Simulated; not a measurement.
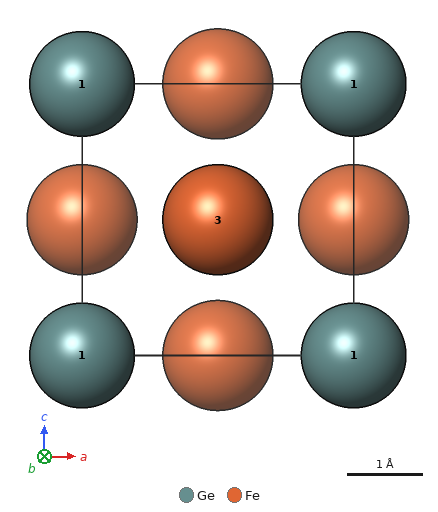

Starting structure of a crystal of Fe₃Ge (a generated structure, set up in Pm-3m). A spheres-only model of the cell of the calculation, seen along the b axis.

Case: Ga → Ge on all its sites, cell and atoms relaxed.

These are results of DFT r2SCAN, scalar-relativistic, plane waves, PAW, not measurements.

The input:
```yaml
crystal:
  lattice:
    - [3.6313485506, 0.0, 0.0]
    - [0.0, 3.6313485506, 0.0]
    - [0.0, 0.0, 3.6313485506]
  atoms:
    - { symbol: Ge, position: [0.0, 0.0, 0.0], spin: -0.15 }
    - { symbol: Fe, position: [0.0, 0.5, 0.5], spin: 2.95 }
    - { symbol: Fe, position: [0.5, 0.0, 0.5], spin: 2.95 }
    - { symbol: Fe, position: [0.5, 0.5, 0.0], spin: 2.95 }
basis:
  ecutwfc: 500
kpoints:
  mp_grid: { grid: [12, 12, 12] }
hamiltonian:
  xc: r2scan
scf:
  occupations: { method: gaussian, width: 0.1 }
output:
  forces: true
  stress: true
  eigenvalues: true
  populations: true
magnetization:
  spin_polarized: true
relax:
  adjacent_minimum: "off"
  f_tol: 0.01
  max_steps: 60
  cell: { stress_tol: 0.1 }
```

Launched with:
```bash
dft run input.yaml --threads 1 --pin off --max-ram 2560MiB --backend cpu --events-out ev --progress --plain --runs-dir out
```

What does the optimiser find from here?

After 2 accepted moves (3 points after the start) the energy has fallen by 4.3 meV per atom. All forces vanish by symmetry, so only the cell relaxes. Pressure: 4.53 GPa at the start and 0.10 GPa at the end. At 1 point the geometry stayed and the basis and grid were re-selected for the new cell (energy shift of 0.3 meV per atom at most each time). No atom moves by more than 0.005 Å relative to the cell. The drawn cell changes as follows: a = b = c 3.631 → 3.662 Å (+0.8 %); the volume changes by +2.6 %. Some distances before and after: Ge1–Fe2 2.568 → 2.589 Å, Fe2–Fe3 2.568 → 2.589 Å. The space group stays Pm-3m (No. 221). The run took 4 min on 1 thread of Arm Neoverse V2 (shared host), peak memory 0.69 GiB.

After the run, drawn alike:

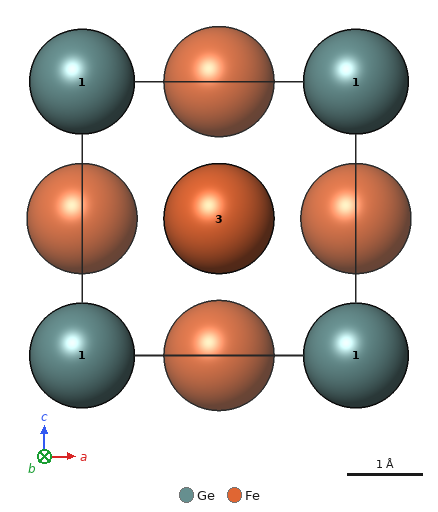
